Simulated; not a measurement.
# Bi (Im-3m): convergence with n extra bands

Aim: find how far n extra bands must go before the results for Bi settle, at LDA. This setting moves, with any that are tied to it; all else stays.

Program: an electronic-structure code. These are calculated values, not measurements. Logs are shortened: lines on timing, memory, paths and dates and some standing lists are left out, and cuts for length are marked.

## Step 1: The structure

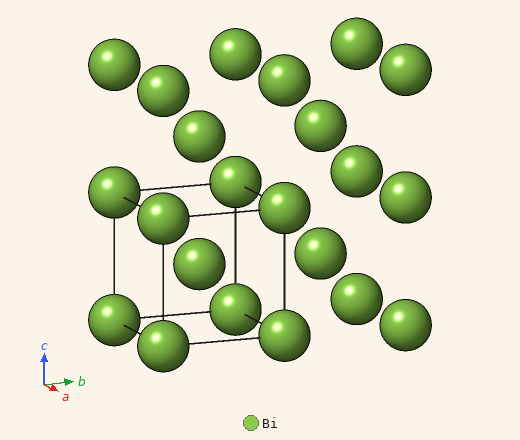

The structure, seen slightly off an axis (bismuth green).

This isn't the form of Bi at room conditions, which is rhombohedral.

## Step 2: With n extra bands 1

input.yaml

```yaml
crystal:
  lattice:
    - [-1.9814305318, 1.9814305318, 1.9814305318]
    - [1.9814305318, -1.9814305318, 1.9814305318]
    - [1.9814305318, 1.9814305318, -1.9814305318]
  atoms:
    - { symbol: Bi, position: [0.0, 0.0, 0.0] }
kpoints:
  mp_grid: { grid: [9, 9, 9] }
scf:
  occupations: { method: fermi_dirac, width: 0.05 }
  n_extra_bands: 1
hamiltonian:
  xc: lda
  pseudopotentials: { kind: all_electron, lapw: { basis_error: 0.001 } }
output:
  forces: true
  stress: true
  eigenvalues: true
```

Potentials or basis: all-electron LAPW, scalar-relativistic.

On the command line:

```bash
> dft run input.yaml --threads 1 --pin off --max-ram 3072MiB --backend cpu --events-out ev --progress --plain --runs-dir out
```

Run time: 3.4 s. Hardware: 1 thread of Intel Xeon at 2.70GHz, shared host; peak memory 0.26 GiB.

What came out:

| Item | Value |
| --- | --- |
| Free energy | -585395.4128 eV |
| Pressure | -3.3 GPa |
| Band gap on the k mesh | none (metal or under the smearing width) |

## Step 3: With n extra bands 2

input.yaml: that of step 2 with these lines changed.

```diff
@@ -11,3 +11,3 @@
   occupations: { method: fermi_dirac, width: 0.05 }
-  n_extra_bands: 1
+  n_extra_bands: 2
 hamiltonian:
```

Potentials or basis: all-electron LAPW, scalar-relativistic.

On the command line:

```bash
> dft run input.yaml --threads 1 --pin off --max-ram 3072MiB --backend cpu --events-out ev --progress --plain --runs-dir out
```

Wall time 3.3 s (1 thread of Intel Xeon at 2.70GHz, shared host); peak memory 0.26 GiB.

Results:

| Item | Value |
| --- | --- |
| Free energy | -585395.4128 eV |
| Pressure | -3.3 GPa |
| Band gap on the k mesh | none (metal or under the smearing width) |

## Step 4: With n extra bands 4

input.yaml: that of step 3 with these lines changed.

```diff
@@ -11,3 +11,3 @@
   occupations: { method: fermi_dirac, width: 0.05 }
-  n_extra_bands: 2
+  n_extra_bands: 4
 hamiltonian:
```

On the command line:

```bash
> dft run input.yaml --threads 1 --pin off --max-ram 3072MiB --backend cpu --events-out ev --progress --plain --runs-dir out
```

Wall time 3.2 s (1 thread of Intel Xeon at 2.70GHz, shared host); peak memory 0.26 GiB.

What came out:

| Property | Result |
| --- | --- |
| Free energy | -585395.4128 eV |
| Pressure | -3.3 GPa |
| Band gap on the k mesh | none (metal or under the smearing width) |

## Step 5: With n extra bands 8

input.yaml: that of step 4 with these lines changed.

```diff
@@ -11,3 +11,3 @@
   occupations: { method: fermi_dirac, width: 0.05 }
-  n_extra_bands: 4
+  n_extra_bands: 8
 hamiltonian:
```

On the command line:

```bash
> dft run input.yaml --threads 1 --pin off --max-ram 3072MiB --backend cpu --events-out ev --progress --plain --runs-dir out
```

Wall time 4.2 s (1 thread of Intel Xeon at 2.70GHz, shared host); peak memory 0.27 GiB.

Results:

| Item | Value |
| --- | --- |
| Free energy | -585395.4128 eV |
| Pressure | -3.3 GPa |
| Band gap on the k mesh | none (metal or under the smearing width) |

## Step 6: With n extra bands 16

input.yaml: that of step 5 with these lines changed.

```diff
@@ -11,3 +11,3 @@
   occupations: { method: fermi_dirac, width: 0.05 }
-  n_extra_bands: 8
+  n_extra_bands: 16
 hamiltonian:
```

Potentials or basis: all-electron LAPW, scalar-relativistic.

On the command line:

```bash
> dft run input.yaml --threads 1 --pin off --max-ram 3072MiB --backend cpu --events-out ev --progress --plain --runs-dir out
```

Log:

```text
Warning: RAYON_NUM_THREADS=1 ignored (pool sized by the plan → 1); use --threads N
LAPW: plane waves up to 6.472 Å⁻¹, error target 1.0e-3 eV per atom; small_component_spin mean_spin; Bi in spheres of 1.716 Å, 37 of its electrons in bands, Dirac shells [] (how accurate: hamiltonian.pseudopotentials.lapw.basis_error, Limitations)
scf.n_extra_bands = 16 over 19 filled bands (N_el = 37.0): the run solves 35 bands
Engine: dft, x86_64-unknown-linux-gnu
Pseudopotentials: kind: all_electron
Pseudopotential: Bi, LAPW, valence charge 37, lapw/all_electron/scalar/gaussian/Bi, Koelling and Harmon's equation, gaussian nucleus
Functional definition: SPW92
  exchange = slater_x
  correlation = pw_c
Crystal: 1 atoms, lattice volume = 31.117 Å³
Basis set: ecut = 159.58119677587672 eV, 141 PW (Γ), exchange–correlation at level 2
Bands: 35, of which v1, the nominal top of the filled ones, is band 19 counted from 1 (18 counted from 0)
Symmetry: 48 space group operations
Space group: Im-3m (ITA 229), of the structure as read, at distance tolerance 3.1e-5 Å
k-points: 35 of 729
Non-local potential: Bi, projectors of the file, none
Initial density: superposition of atomic densities (chi_scale 0.1, normalization cell)
Initial wavefunctions: plane waves of lowest kinetic energy (no species holds an atomic orbital)
Functional: x = slater, c = lda
iter 1 solved again at ethr=1.13e-5 eV; its pass at ethr=1.00e-1 eV (dr2=4.18e-3 eV) is discarded
SCF iter   1: F=—  HF=-585395.422123 eV  |F-HF|=—  |Δ(HF+E_count)|=         —  Δρ=4.63e-3  dr2=4.20e-3  ethr=1.13e-5  ⟨swp⟩=4.1  Hψ=8388  notcnv=0
preconditioner: auto → Kerker (q_TF=auto, 2.808 Å⁻¹)  [metal: Δε(μ)=0.221 eV  Ē_g=34.537 eV  σ=0.050 eV  W_gap=0.49  n_scr=12 (ndim 8)  ℏωp=25.8 eV  f_vac=0.000  D(μ)=0.54/eV (n_scr^D=0)]
SCF iter   2: F=—  HF=-585395.413252 eV  |F-HF|=—  |Δ(HF+E_count)|=   8.87e-3  Δρ=2.87e-3  dr2=1.82e-3  ethr=1.13e-5  ⟨swp⟩=2.0  Hψ=3243  notcnv=0
preconditioner: auto → none  [insulator: Δε(μ)=0.239 eV  Ē_g=34.677 eV  σ=0.050 eV  W_gap=0.51  n_scr=12 (ndim 8)  ℏωp=25.8 eV  f_vac=0.000  D(μ)=0.54/eV (n_scr^D=0)  ε∞_Penn≈1.6]
SCF iter   3: F=—  HF=-585395.412798 eV  |F-HF|=—  |Δ(HF+E_count)|=   4.54e-4  Δρ=1.00e-3  dr2=2.34e-4  ethr=4.91e-6  ⟨swp⟩=2.0  Hψ=3241  notcnv=0
iter 4 solved again at ethr=3.61e-8 eV; its pass at ethr=6.32e-7 eV (dr2=1.34e-5 eV) is discarded
SCF iter   4: F=—  HF=-585395.412788 eV  |F-HF|=—  |Δ(HF+E_count)|=   1.01e-5  Δρ=2.29e-4  dr2=1.34e-5  ethr=3.61e-8  ⟨swp⟩=2.0  Hψ=5362  notcnv=0
SCF iter   5: F=—  HF=-585395.412790 eV  |F-HF|=—  |Δ(HF+E_count)|=   1.91e-6  Δρ=2.80e-5  dr2=2.16e-7  ethr=3.61e-8  ⟨swp⟩=2.0  Hψ=3241  notcnv=0
SCF iter   6: F=-585395.412790 eV  HF=-585395.412790 eV  |F-HF|=5.82e-10  |Δ(HF+E_count)|=   1.20e-7  Δρ=1.09e-6  dr2=2.92e-10  ethr=5.83e-10  ⟨swp⟩=2.4  Hψ=3262  notcnv=0
SCF 1 converged in 6 iterations: F = -585395.412790 eV  dr2 = 2.92e-10
SCF converged after 6 iterations
Free energy (F): -585395.412790 eV
Harris-Foulkes:  -585395.412790 eV  (|F-HF|=5.82e-10)
Internal energy: -585395.408702 eV  (E = F + TS)
E sigma→0 (E₀):  -585395.410746 eV
Entropy (-TS):   -0.004088 eV (-4.088 meV/atom)
Fermi energy:    15.519663 eV
--- Per-component energies (eV) ---
  E_band       = -2618.739094
  E_kinetic    = 677476.640501
  E_xc         = -10492.403705
  E_electrostatic = -1252379.645499  (all electrons and nuclei)
  E_smearing   = -0.004088  (= −TS)
  E_closure    = 0.000000  (closes the sum)
  E_atoms      = -585390.955634  (free atoms, spherical and without spin; not in F)
  Σ components = -585395.412790   (vs F -585395.412790, Δ=0.00e0)
  Basis errors (estimates in eV, not in F): energy 2.4e-4 per atom: plane waves 2.4e-4 (1.2e-4 summed), levels above the bands 8.2e-245, relativity 8.0e-9, radial functions 4.5e-6, core shells 7.7e-10; eigenvalues (radial functions only) 5.5e-5; not estimated: angular momenta, meshes, grids; target (lapw.basis_error) 1.0e-3; muffin-tin radii Bi 1.716 Å
--- Forces (eV/Å), atoms counted from 1 ---
  atom   1  Bi    -0.00000000    -0.00000000     0.00000000
  max |Σ_I F_I| component: 7.07e-31 eV/Å
--- Stress (GPa, compression-positive) ---
       -3.284859       0.000000       0.000000
        0.000000      -3.284859       0.000000
        0.000000       0.000000      -3.284859
  P = ⅓ Tr σ = -3.2849 GPa (-32.849 kbar)
--- Band table (eV; the first three rows and the last of 35) ---
  k-point 0: bands = ["-137.8247", "-133.0723", "-133.0723", "-133.0723", "-133.0722", "-133.0722", "-133.0722", "-133.0720", "-75.9373", "-75.9373", "-75.9373", "-7.3975", "-7.3975", "-7.3975", "-7.2661", "-7.2661", "1.9627", "20.5570", "20.5570", "20.5570", "24.6965", "26.0598", "26.0598", "26.0598", "27.2634", "27.2634", "27.2634", "28.3714", "28.3714", "39.0720", "39.0720", "39.0720", "44.2013", "46.2039", "46.5913"]
  k-point 1: bands = ["-137.8247", "-133.0723", "-133.0723", "-133.0723", "-133.0722", "-133.0722", "-133.0722", "-133.0720", "-75.9375", "-75.9374", "-75.9373", "-7.4022", "-7.3895", "-7.3730", "-7.2715", "-7.2670", "2.1861", "18.5823", "19.9294", "20.3619", "24.3979", "25.1563", "25.8053", "26.2439", "28.1735", "28.1771", "28.5518", "29.4544", "30.5728", "37.9321", "38.3796", "39.3148", "44.1181", "46.1747", "46.2401"]
  k-point 2: bands = ["-137.8247", "-133.0723", "-133.0723", "-133.0723", "-133.0722", "-133.0722", "-133.0722", "-133.0720", "-75.9380", "-75.9376", "-75.9373", "-7.4141", "-7.3735", "-7.3102", "-7.2817", "-7.2693", "2.8391", "15.4877", "18.7308", "19.8595", "22.9546", "24.1875", "25.9548", "27.4634", "30.1894", "30.4784", "30.6537", "31.6277", "34.5605", "35.8020", "36.6739", "39.9541", "43.7890", "45.2225", "45.3575"]
  k-point 34: bands = ["-137.8247", "-133.0723", "-133.0723", "-133.0723", "-133.0722", "-133.0722", "-133.0722", "-133.0720", "-75.9387", "-75.9387", "-75.9387", "-7.4029", "-7.3985", "-7.2102", "-7.2102", "-7.2086", "6.8587", "13.5410", "13.8465", "13.8465", "19.2403", "19.8446", "30.5646", "32.3453", "32.3453", "32.5097", "37.1504", "37.2728", "37.2728", "39.2752", "41.2804", "41.4466", "41.4466", "45.6268", "45.7740"]
```

Run time: 6 s. Hardware: 1 thread of Intel Xeon at 2.70GHz, shared host; peak memory 0.28 GiB.

Results:

```
Free energy            : -585395.4128 eV
Pressure               : -3.3 GPa
Band gap on the k mesh : none (metal or under the smearing width)
```

## Step 7: Result

```tsv
n extra bands	energy less the tightest run, at zero smearing (meV/atom)	SCF cycles	CPU time (s)	peak memory (GiB)
1	0.00	6	3.4	0.26
2	0.00	6	3.3	0.26
4	0.00	6	3.2	0.26
8	0.00	6	4.1	0.27
16	0.00	6	5.9	0.28
```

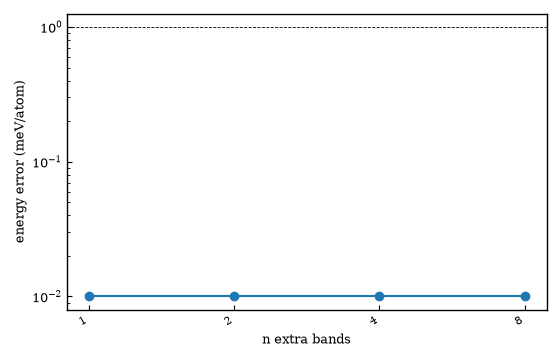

Size of the energy error against the tightest run, which is left out; errors under 0.01 meV/atom are drawn at 0.01, and the dashed line marks 1 meV/atom.

Against the tightest run, the energy stays within 1 meV/atom from 1 on. The tightest run that finished is the yardstick and may itself not be fully converged.

Caveats: spin-orbit coupling is left out, which moves the levels of the heavy elements.
